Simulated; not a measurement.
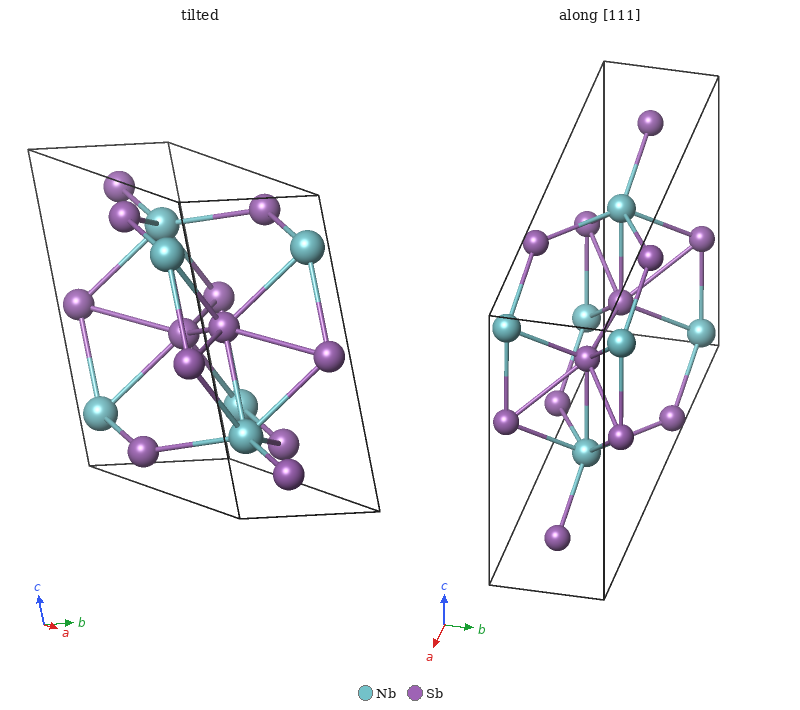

The image is a ball-and-stick drawing of a crystal, viewed slightly off an axis and along [111]. The wireframe shows the conventional unit cell.

- Formula: NbSb₂.
- The symmetry is that of C2/m (No. 12), on a base-centred monoclinic lattice.
- The cell comprises 4 formula units: 4 Nb, 8 Sb.
- The Nb atoms are each bonded to eight Sb. Sb takes two kinds of site: 4i with five Nb; 4i with three Nb and three Sb. Some metal-metal contacts may not be counted.
- The bonds build a three-dimensional framework.

The initial geometry was a measured structure from the Crystallography Open Database. Earlier steps of the study may have refined or changed the cell and positions. A calculation with the program used it as input.

Cost: the PBE single point behind this (6 atoms in its input) took 19 s on one thread of Arm Neoverse V1, with a peak memory of 0.54 GiB. The host was shared, and the program was a development build.
